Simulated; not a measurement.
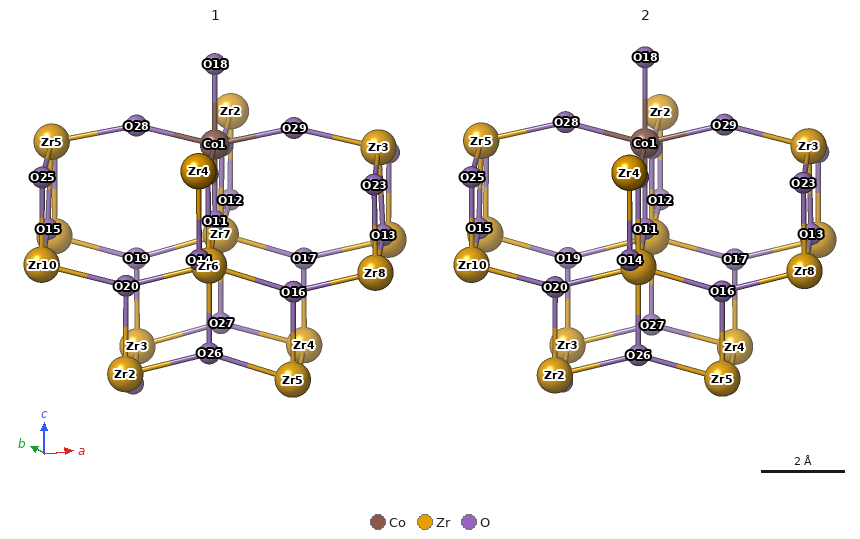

Two geometries of a defect cell of composition Zr9CoO20, drawn at one scale. One is the start of a relaxation, the other its converged end. A ball-and-stick model of the atoms within 5.0 Å of the atom that moves most (axes of the conventional cell (2 times the calculation's cell) (origin shifted)), seen slightly off an axis. Lengths and directions refer to the drawn axes.

Method: DFT PBE, scalar-relativistic, plane waves, PAW. Set-up: plane-wave cutoff 420 eV; k-point mesh 2 × 2 × 2; occupations gaussian; smearing width 0.01 eV; mesh shifted by (0.5, 0.5, 0.5); collinear spin; atoms relaxed in a fixed cell; force threshold 0.025 eV/Å; at most 45 steps.

**Which one is relaxed?**

Structure 1 is the relaxed one. Case: Co on a Zr site (a), charge +0, atoms relaxed at the host's cell, started again with a moment of 1 muB. Over 13 accepted moves (17 points after the start) the energy falls by 0.325 eV per cell of the calculation. The largest force component goes from 0.94 to 0.0055 eV/Å. The line search rejected the trial steps at points 8, 10, 12 of the run, counted from 0. 1 step only repeated the SCF at the same geometry. An O atom moves most: 0.19 Å along +c. By element the largest moves are O 0.19 Å, Zr 0.06 Å, Co 0.04 Å. The cell doesn't change. Some distances before and after: Co–O 2.112 → 1.892 Å, Co–O 2.112 → 1.986 Å, Zr–Zr 3.394 → 3.457 Å, O–Zr 2.061 → 2.117 Å. Among the angles between lasting bonds that change: Zr–O–Zr 148.0° → 140.6°, O–Co–O 151.9° → 157.8°, Co–O–Zr 152.4° → 156.6°.

Limits of the set-up: the periodic images lie only 8.3 Å apart, so the values are limited by the cell's size.

The PBE relaxation behind this (30 atoms in its input) needed 5.5 min on 4 threads of Intel Xeon 6975P-C (Granite Rapids), with a peak memory of 1.9 GiB. The command was `dft run input.yaml --threads 4 --pin off --max-ram 10240MiB --backend cpu --events-out ev --progress --plain --runs-dir out`. The machine was shared, and the program was a development build.
